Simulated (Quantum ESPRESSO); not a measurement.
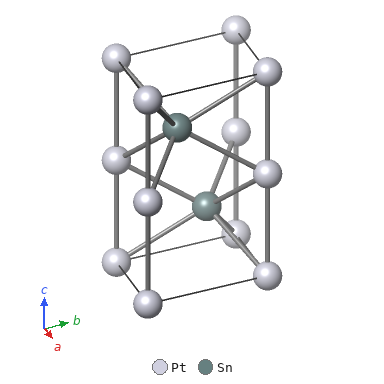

System: SnPt, space group P6_3/mmc (No. 194). The picture shows the conventional cell.

The given structure:
```xyz
4
Lattice="4.1014 0.0000 0.0000 -2.0507 3.5519 0.0000 0.0000 0.0000 5.4405" Properties=species:S:1:pos:R:3 pbc="T T T"
Pt    0.0000    0.0000    2.7203
Pt    0.0000    0.0000    0.0000
Sn    2.0507    1.1840    4.0804
Sn    0.0000    2.3679    1.3601
```

Method: plane-wave DFT, no spin polarisation; energies at scaled volumes of the given cell, shape and fractions fixed, counted from the fit's minimum, third-order Birch-Murnaghan fit (Quantum ESPRESSO 7.5). Level: LDA.

k mesh 8×8×5; occupations Fermi–Dirac; smearing width 0.05 eV; potentials GBRV 1.5 LDA; wave cutoff 925.2 eV; density cutoff 7401 eV.

What does the calculation give for the energy and pressure against volume? The volume takes the values 18.63, 19.02, 19.42, 19.81, 20.21, 20.61, 21.00 Å³/atom.

A third-order Birch–Murnaghan fit gives V0 = 19.58 Å³/atom, B0 = 160 GPa and B′ = 5.2. The energy is 25.82 meV/atom at volume 18.63 Å³/atom and 44.44 meV/atom at 21.00 Å³/atom; the lowest computed point is at volume 19.42 Å³/atom (0.71 meV/atom), and no other minimum shows. The pressure falls from 8.79 GPa at volume 18.63 Å³/atom to −9.60 GPa at 21.00 Å³/atom, and changes sign near 19.55 Å³/atom.

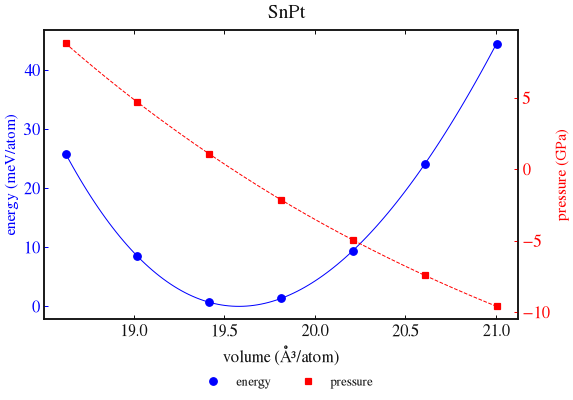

Caveats: spin-orbit coupling left out, heavy elements; the atomic fractions, and in a volume scan the shape, are frozen while scaling, which makes layered, chain and framework solids too stiff.

Run time: the LDA equation of state behind this (4 atoms in its input) took 8.3 min on 2 MPI ranks of Arm Neoverse V2. Launch command: `OMP_NUM_THREADS=1 mpirun -n 2 pw.x -nk 2 -in pw.in > pw.out`. The host was shared with other jobs, which can slow a run.
